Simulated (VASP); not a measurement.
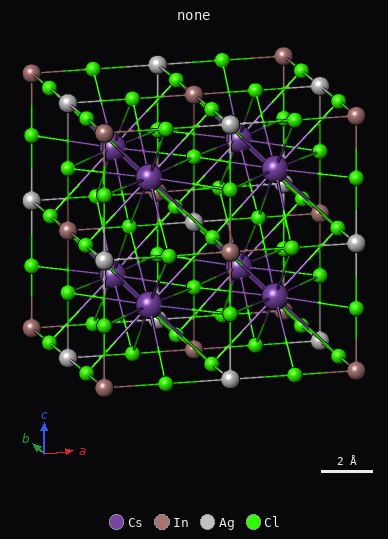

Solid Cs$_{2}$InAgCl$_{6}$ (set up in Fm-3m), relaxed (cell and atoms) with several dispersion corrections. The picture shows the result with none. Style: ball-and-stick. Shown: the conventional cell (4 times the calculation's cell), slightly off an axis. Lengths and directions refer to the drawn axes.

Computed with VASP 6.6.1: PBEsol, VASP PAW PBE potentials, recommended. Settings: plane-wave cutoff 600 eV; k-point mesh 4 × 4 × 4; occupations fermi-dirac; smearing width 0.05 eV; no spin polarisation.

```json
{"dispersion correction": "D3", "volume (Å³/atom)": "?", "a (Å)": "?"}
{"dispersion correction": "none", "volume (Å³/atom)": "27.957", "a (Å)": "10.380"}
{"dispersion correction": "D3(BJ)", "volume (Å³/atom)": "26.967", "a (Å)": "10.256"}
{"dispersion correction": "D4", "volume (Å³/atom)": "27.331", "a (Å)": "10.302"}
{"dispersion correction": "rVV10", "volume (Å³/atom)": "27.698", "a (Å)": "10.348"}
```

Q: Fill in the missing row.

A: With D3 the volume falls between rVV10 (27.698) and none (27.957). The calculation gives 27.831 Å³/atom (a = 10.364 Å). In order of volume: D3(BJ) < D4 < rVV10 < D3 < none; the spread is 3.7 %.

Timing: 5 timed runs behind this (inputs of 10 atoms) needed 8.6 to 27 min of wall time each (median 9.3 min), on one MPI rank of Intel Xeon 6975P-C (Granite Rapids). Of these: PBEsol cell relaxation, 8.6 min; PBEsol+D3(BJ) cell relaxation, 9.8 min. Launch command: `mpirun -np 1 vasp_std > vasp.out`. Each time covers all that its run computed. The hosts were shared, so the times are rough.
